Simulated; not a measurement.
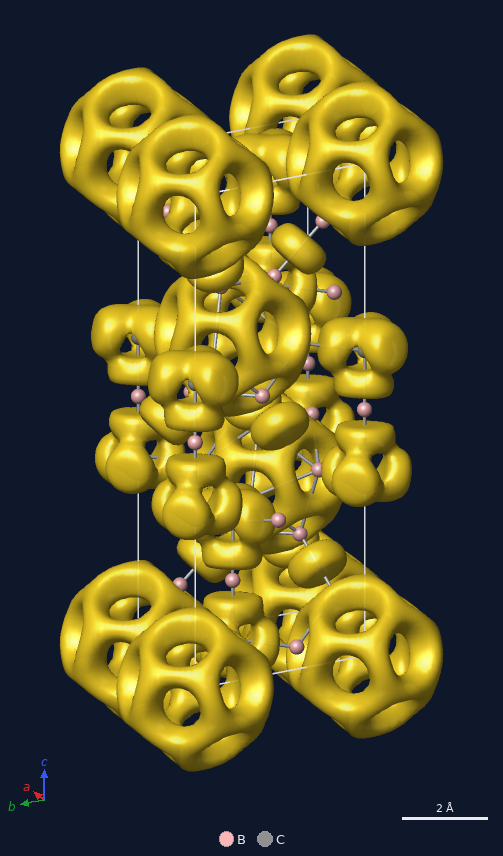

Figure. B13C2. Isosurface of the electron localisation function at 0.7 (yellow), seen at an oblique angle. Core shells and regions of very low density are left out. Sticks mark near contacts.

Space group R-3m; a structure from a database of computed crystals, not necessarily the ambient phase; computed without spin polarisation.

The calculation used DFT LDA, scalar-relativistic, plane waves, PAW.

> Where are the electrons localised?

The ELF exceeds this value in nine regions between bonded B–B atoms, six regions on C in which the atom's valence shell and bonds are merged and three pockets between the atoms, centred on no nucleus (multi-centre or interstitial), counted in one cell of 45 atoms. Any copies at cell faces, edges or corners count once. Along the contacts the grid gives the following. B–C (1.43 Å): the ELF peaks at about 0.95 between the atoms. B–B (1.75 Å): the ELF peaks at about 0.95 between the atoms.

> Metal or insulator at this level of theory?

It has no gap at the Fermi level at this level of theory.

Timing: the LDA cell relaxation behind this (15 atoms in its input) took 1.8 min of wall time on 4 threads of Intel Xeon at 2.5 GHz (Skylake/Cascade Lake), with a peak memory of 0.66 GiB. The host was shared with other jobs. The program was a development build.
